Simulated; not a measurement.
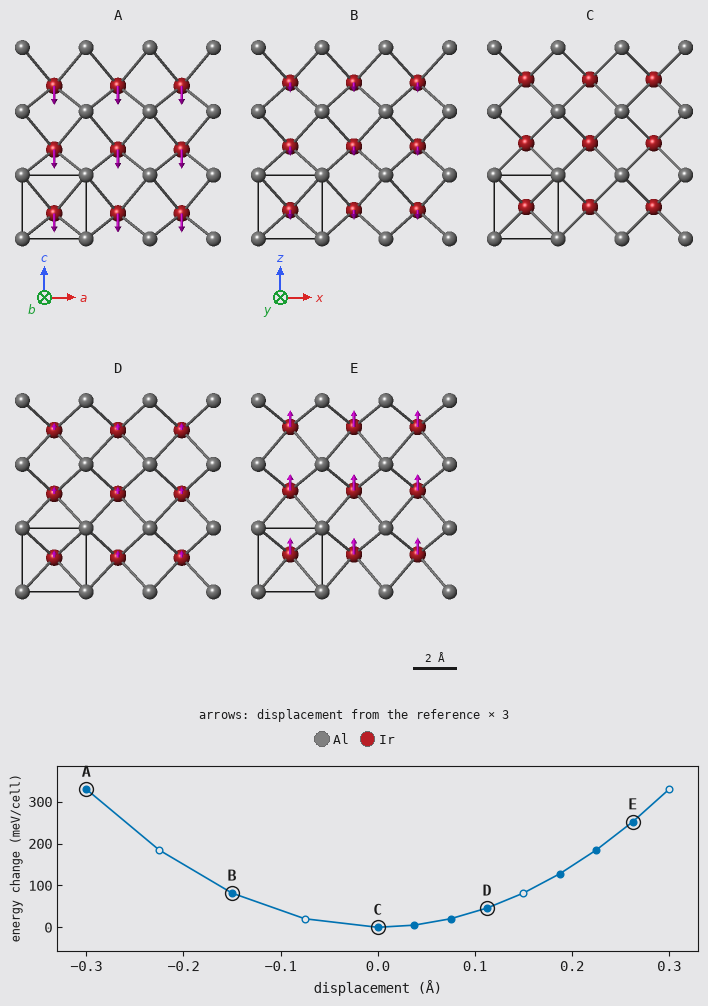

Energy scan for a crystal of AlIr (Pm-3m), in which the whole Ir sublattice is shifted rigidly, along Cartesian [0 0 1], all else fixed. The lettered frames are marked on the plot. Hollow markers are points alike by symmetry, not computed again. A ball-and-stick model of the cell of the calculation, repeated 3 × 2 × 3 with one cell outlined, seen along the b axis. Purple arrows: displacements from the reference.

Computed with DFT PBEsol, scalar-relativistic, plane waves, PAW. Set-up: plane-wave cutoff 420 eV; k-point mesh 16 × 16 × 16; occupations gaussian; smearing width 0.15 eV; no spin polarisation. Energies (free energies at the smearing named) are counted from the cell as listed in its source, which wasn't relaxed.

Read off the main features of the energy profile.

The lowest computed point lies at the displacement 0.00 Å (0 meV/cell). A fit over the points gives a curvature at zero of about 7.2 eV/Å² per cell. The well is symmetric. At the highest point the shortest interatomic distance is 2.43 Å, against 2.59 Å in the reference. The distortion takes the space group from Pm-3m to P4mm.

The computed points:

```tsv
displacement (Å)	energy change (meV/cell)
−0.3000	330
−0.2250	185
−0.1500	82
−0.0750	20
0.0000	0
0.0375	5
0.0750	20
0.1125	46
0.1500	82
0.1875	128
0.2250	185
0.2625	252
0.3000	330
```

Points that are alike by symmetry were computed once.

Run times: 9 of the runs behind this (PBEsol single point; inputs of 2 atoms) took 3.9 to 18 s of wall time each (median 13 s), on one thread (processor not recorded). The program was a development build.
